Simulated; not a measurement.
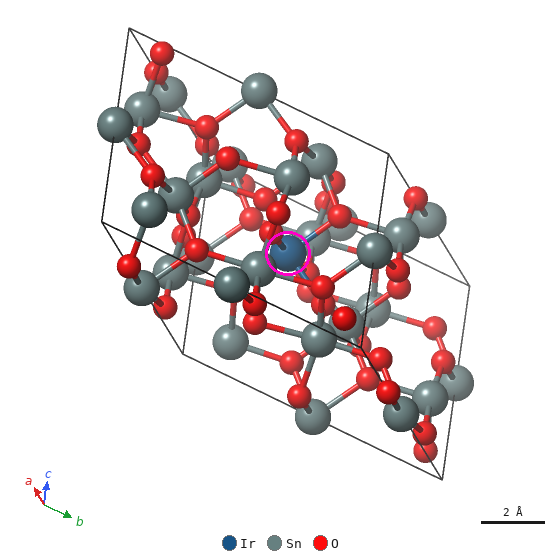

We look at a ball-and-stick model of the crystal from a general direction. The lines enclose the supercell; boundary atoms appear with their images. The host is SnO₂, in a cell of 48 sites, and the cell carries a charge of -1. A ring marks the defect's site.

Q: Spot the defect.

A: Iridium on a tin site (a substitutional impurity). It is bonded to six O in a distorted octahedral arrangement at about 2.0 to 2.1 Å.

Setup: DFT PBE, scalar-relativistic, plane waves, PAW; E_cut = 420 eV, a 2×2×2 k-point grid, Gaussian smearing of 0.01 eV, collinear spins.

Q: Does the defect carry a magnetic moment?

A: No net moment in this solution.

The atoms were relaxed in the host's cell with the program, DFT PBE, scalar-relativistic, plane waves, PAW.

Timing: the PBE relaxation behind this (48 atoms in its input) took 4.4 min of wall time on 4 threads of Intel Xeon Platinum 8488C (Sapphire Rapids), with a peak memory of 3.5 GiB. The machine was shared, and the program was a development build.
